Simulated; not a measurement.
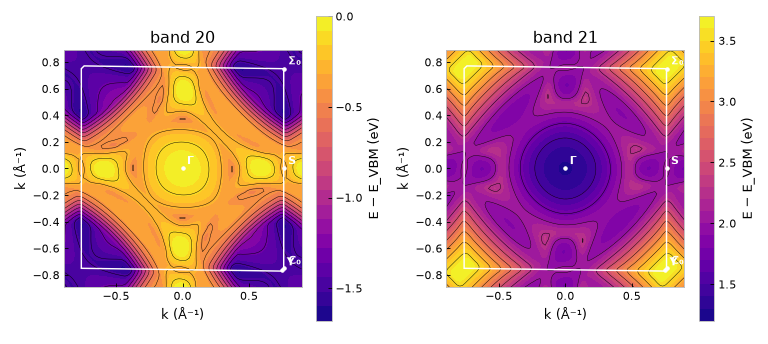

Two bands of a PbS monolayer (space group of the slab cell Cmme) over the plane of the sheet: the highest mostly filled and the lowest mostly empty one.

These are results of DFT PBE, scalar-relativistic, plane waves, PAW; levels and slopes on a dense k mesh at the converged density, not measurements. No spin polarisation. The levels come from a k mesh of 44×44×1 points. Unrelaxed database geometry (largest force 0.4 eV/Å).

Question: Give both levels and their distance at the named points.

Answer:
```csv
point,lower band (eV),upper band (eV),distance (eV)
Γ,−0.02,1.29,1.31
Y,−1.46,3.68,5.13
S,−0.36,2.07,2.44
```

Question: Where are the band edges of the whole zone?

Answer: The valence band has four equivalent maxima on the Γ–S line, principal masses 0.16 and 0.26 mₑ; the conduction band has one minimum at Γ, mass 0.95 mₑ in all directions. The gap is indirect, 1.29 eV at this level of theory, which underestimates gaps and can reorder valleys that lie close. It is nearly direct: the smallest vertical gap, at Γ, is only 1.31 eV, so the kind of gap isn't settled at this level. Another valley lies within 0.05 eV of an edge.

Spin-orbit coupling, left out here, can change the gap, its kind, the place of the band edges and the masses, since the compound holds Pb.

Run time: the run behind this (4 atoms in its input) took 3.4 min of wall time on one thread of Arm Neoverse V1, with a peak memory of 1.8 GiB. Launch command: `dft run input.yaml --threads 1 --pin off --max-ram 3072MiB --backend cpu --events-out ev --progress --plain --runs-dir out`. The host was shared, so the time is rough. The program was a development build.
